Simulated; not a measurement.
## Single-point calculation of LaRh₂B₂C (part 2 of 2)

LaRh₂B₂C (30 atoms in the cell); DFT, PBEsol, plane waves, PAW, no spin polarisation; cutoff 420 eV, 4×3×5 k-mesh, Gaussian smearing of 0.05 eV. The structure derives from a Materials Project entry. Some settings of this run were made unusual or wrong on purpose.

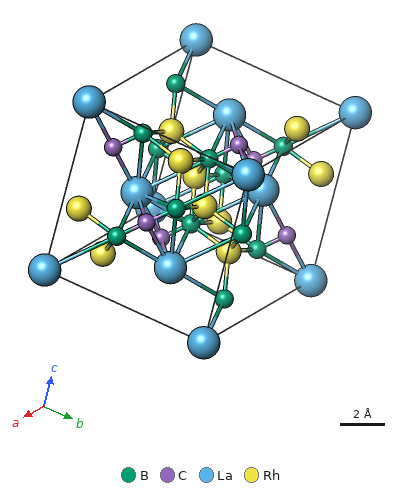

Figure 1. The input geometry (ball-and-stick view of the cell of the calculation, seen at an oblique angle). An atom can appear more than once, as a periodic image.

### Output, continued
```
  k-point 0: bands = ["-62.2744", "-62.2621", "-62.2605", "-62.2496", "-62.2462", "-62.2434", "-62.2403", "-62.2294", "-62.2279", "-62.2157", "-30.4514", "-30.4487", "-30.4405", "-30.4225", "-30.3847", "-30.3742", "-30.3666", "-30.3242", "-30.3209", "-30.2996", "-30.2333", "-30.2135", "-30.2129", "-30.1658", "-30.1553", "-30.1447", "-30.1186", "-30.1043", "-30.1025", "-30.1017", "-30.0981", "-30.0896", "-30.0858", "-30.0847", "-30.0833", "-30.0816", "-30.0788", "-30.0658", "-30.0643", "-30.0502",
      "-15.8435", "-15.8090", "-15.7914", "-15.7881", "-15.7505", "-0.6056", "-0.4206", "-0.2708", "-0.1353", "0.0158", "0.1560", "0.1683", "0.1975", "0.2090", "0.2354", "0.2811", "0.3424", "0.4885", "0.5318", "0.6105", "3.8620", "3.8729", "4.3739", "4.6527", "4.7570", "7.1577", "7.2528", "7.3483", "7.3819", "7.5629", "8.5587", "9.7447", "9.8546", "9.9537", "10.3592", "10.5075", "10.5112", "10.5233", "10.6892", "10.6901",
      "10.9831", "11.0470", "11.1345", "11.1996", "11.2657", "11.3361", "11.3922", "11.4089", "11.7555", "11.8442", "11.9807", "12.0874", "12.1019", "12.1049", "12.1731", "12.3060", "12.3321", "12.4656", "12.5905", "12.6705", "12.6727", "12.9751", "12.9860", "13.0629", "13.1212", "13.1440", "13.1589", "13.2967", "13.3045", "13.3237", "13.5445", "13.5658", "13.7341", "13.8658", "14.0116", "14.0903", "14.1027", "14.2473", "14.2642", "14.2975",
      "14.3552", "14.4698", "14.5086", "14.5570", "14.6265", "14.6716", "14.8441", "14.8584", "14.8613", "14.9810", "15.0090", "15.0474", "15.0491", "15.2716", "15.4270", "15.4725", "15.5559", "15.7976", "15.8929", "16.2604", "16.5028", "16.7281", "17.3130", "17.3950", "17.4004", "17.4728", "17.5493", "17.6560", "17.9262", "18.0305", "18.1614", "18.4978", "18.5100", "18.5476", "18.5971", "18.6181", "18.6367", "18.6593", "18.7006", "18.8430",
      "18.8518", "18.9024", "18.9661", "18.9785", "18.9958", "19.0162", "19.0230", "19.0235"]
  k-point 1: bands = ["-62.2703", "-62.2666", "-62.2585", "-62.2564", "-62.2464", "-62.2432", "-62.2335", "-62.2315", "-62.2234", "-62.2198", "-30.4661", "-30.4531", "-30.4373", "-30.4132", "-30.3974", "-30.3729", "-30.3482", "-30.3136", "-30.3073", "-30.2996", "-30.2307", "-30.2297", "-30.2176", "-30.1864", "-30.1582", "-30.1292", "-30.1177", "-30.1138", "-30.1095", "-30.1000", "-30.0975", "-30.0937", "-30.0859", "-30.0858", "-30.0821", "-30.0708", "-30.0685", "-30.0682", "-30.0591", "-30.0549",
      "-15.8302", "-15.8140", "-15.8046", "-15.7903", "-15.7435", "-0.5370", "-0.4418", "-0.1588", "-0.1095", "-0.0992", "-0.0682", "0.1784", "0.2031", "0.2340", "0.2680", "0.3241", "0.3568", "0.4109", "0.5747", "0.6431", "3.6841", "4.2155", "4.3381", "4.5623", "4.7835", "7.2342", "7.2469", "7.2698", "7.3536", "7.6371", "9.1072", "9.4096", "9.7356", "9.7985", "10.2861", "10.3374", "10.4501", "10.6220", "10.6278", "10.7273",
      "10.9323", "10.9493", "10.9790", "11.0723", "11.0899", "11.1592", "11.3163", "11.5656", "11.8012", "11.9789", "12.1083", "12.1915", "12.2328", "12.2713", "12.2911", "12.4554", "12.4783", "12.6003", "12.6028", "12.6551", "12.6790", "12.7027", "12.7359", "12.7746", "13.1089", "13.1486", "13.1798", "13.2357", "13.2817", "13.4066", "13.5539", "13.6173", "13.9501", "14.0116", "14.0835", "14.1881", "14.2050", "14.2148", "14.2450", "14.2823",
      "14.3465", "14.5186", "14.6524", "14.6745", "14.7491", "14.8030", "14.8208", "14.8358", "14.9158", "14.9312", "15.0396", "15.0534", "15.0696", "15.1697", "15.2446", "15.3191", "15.3528", "15.5433", "15.6196", "16.2056", "16.9596", "16.9866", "17.2458", "17.3226", "17.3535", "17.3550", "17.5746", "17.7689", "17.7723", "18.0566", "18.1846", "18.2268", "18.4927", "18.5073", "18.5216", "18.5706", "18.8085", "18.8233", "18.8249", "18.8668",
      "18.8875", "18.9022", "18.9165", "18.9602", "18.9930", "19.0211", "19.0299", "19.0591"]
  k-point 2: bands = ["-62.2717", "-62.2641", "-62.2612", "-62.2540", "-62.2451", "-62.2445", "-62.2359", "-62.2287", "-62.2259", "-62.2184", "-30.4600", "-30.4552", "-30.4393", "-30.4242", "-30.3751", "-30.3632", "-30.3585", "-30.3504", "-30.2876", "-30.2875", "-30.2489", "-30.2451", "-30.1795", "-30.1695", "-30.1688", "-30.1603", "-30.1154", "-30.1067", "-30.1051", "-30.1033", "-30.0947", "-30.0898", "-30.0844", "-30.0838", "-30.0793", "-30.0785", "-30.0737", "-30.0651", "-30.0620", "-30.0533",
      "-15.8338", "-15.8143", "-15.7958", "-15.7942", "-15.7444", "-0.5742", "-0.3715", "-0.2126", "-0.2012", "-0.0551", "0.0392", "0.1893", "0.1953", "0.2297", "0.2592", "0.2706", "0.3552", "0.4755", "0.5580", "0.6268", "3.7126", "4.0885", "4.4195", "4.5845", "4.7624", "7.1659", "7.2595", "7.3442", "7.3517", "7.6279", "8.8212", "9.6253", "9.7201", "9.8414", "10.3576", "10.4286", "10.4909", "10.5167", "10.6352", "10.6365",
      "10.9059", "11.0065", "11.0480", "11.1417", "11.2027", "11.2631", "11.3214", "11.4820", "11.8531", "11.9008", "12.0985", "12.1114", "12.1897", "12.2596", "12.2807", "12.3300", "12.3954", "12.4442", "12.5685", "12.6401", "12.6690", "12.8554", "12.9408", "13.0578", "13.0779", "13.1143", "13.1523", "13.1970", "13.2490", "13.4043", "13.4952", "13.6328", "13.7856", "13.9335", "14.1196", "14.1707", "14.2074", "14.2079", "14.3836", "14.3989",
      "14.4960", "14.5281", "14.5987", "14.6559", "14.6572", "14.6774", "14.7961", "14.8069", "14.8137", "14.9421", "14.9771", "15.0250", "15.0458", "15.0525", "15.2771", "15.3736", "15.5270", "15.6374", "15.8730", "16.1086", "16.5541", "17.0453", "17.3271", "17.3696", "17.4405", "17.5354", "17.5887", "17.6609", "17.7611", "17.9856", "18.1032", "18.4747", "18.4839", "18.5465", "18.5501", "18.5731", "18.6531", "18.6845", "18.8073", "18.8702",
      "18.8875", "18.8982", "18.9516", "18.9936", "19.0032", "19.0101", "19.0317", "19.0446"]
  k-point 29: bands = ["-62.2749", "-62.2630", "-62.2581", "-62.2496", "-62.2482", "-62.2414", "-62.2403", "-62.2319", "-62.2269", "-62.2153", "-30.4579", "-30.4453", "-30.4282", "-30.4131", "-30.3985", "-30.3904", "-30.3558", "-30.3483", "-30.3021", "-30.2727", "-30.2593", "-30.2333", "-30.1891", "-30.1749", "-30.1421", "-30.1303", "-30.1192", "-30.1112", "-30.1107", "-30.1054", "-30.0996", "-30.0895", "-30.0880", "-30.0871", "-30.0802", "-30.0787", "-30.0755", "-30.0690", "-30.0630", "-30.0497",
      "-15.8456", "-15.8026", "-15.7999", "-15.7821", "-15.7523", "-0.5506", "-0.5333", "-0.2364", "-0.0948", "-0.0095", "0.1646", "0.1989", "0.2047", "0.2126", "0.2211", "0.2921", "0.3359", "0.4351", "0.5381", "0.6315", "3.8329", "3.8926", "4.3881", "4.6031", "4.7903", "7.1751", "7.2166", "7.3724", "7.3956", "7.5268", "8.5309", "9.8223", "9.8675", "9.9055", "10.3498", "10.4212", "10.4628", "10.6891", "10.7287", "10.8089",
      "11.0107", "11.0571", "11.0895", "11.2076", "11.2826", "11.2877", "11.3043", "11.4564", "11.7482", "11.9618", "11.9715", "11.9849", "12.0203", "12.0528", "12.0673", "12.3005", "12.4479", "12.5022", "12.6369", "12.6536", "12.7005", "12.8739", "12.9704", "13.1034", "13.1039", "13.1577", "13.2039", "13.2425", "13.3195", "13.3552", "13.6000", "13.6531", "13.6827", "13.9218", "13.9505", "13.9745", "14.1499", "14.2175", "14.2418", "14.2875",
      "14.3847", "14.4025", "14.4262", "14.5027", "14.6255", "14.7920", "14.8119", "14.8597", "14.8807", "14.9528", "14.9599", "15.0925", "15.1426", "15.3371", "15.4238", "15.5041", "15.5277", "15.7133", "15.8121", "16.4350", "16.6142", "16.7026", "17.1544", "17.3463", "17.4028", "17.4552", "17.5180", "17.7481", "17.9741", "18.0356", "18.2071", "18.4199", "18.5030", "18.5586", "18.5867", "18.6269", "18.6617", "18.6619", "18.7386", "18.8192",
      "18.8363", "18.9061", "18.9667", "18.9974", "18.9998", "19.0072", "19.0101", "19.0346"]
```

### What the run reported

```tsv
quantity	value
outcome	converged
space group (tolerance 0.01 Å)	I4/mmm (139)
electrons treated	275
free energy	−96972.0849 eV
Fermi energy	15.703 eV
gap on the k-point mesh	none (metallic)
pressure	−0.01 GPa
largest force (length of the vector)	0.014 eV/Å
wall time	22 s (CPU time 2.8 min)
peak memory	3.5 GiB
```

### Notes

A setting was made wrong on purpose: a mesh that breaks the symmetry (`kpoints.mp_grid.grid`). It hardly changed the energy here: the run converged to that of the sound run within 1 meV per atom. Warnings of the run: the k-point mesh lowers the symmetry that the run can use.

Hardware used for the timed run behind this: 8 threads of Arm Neoverse V2. The host was shared, and the program was a development build.
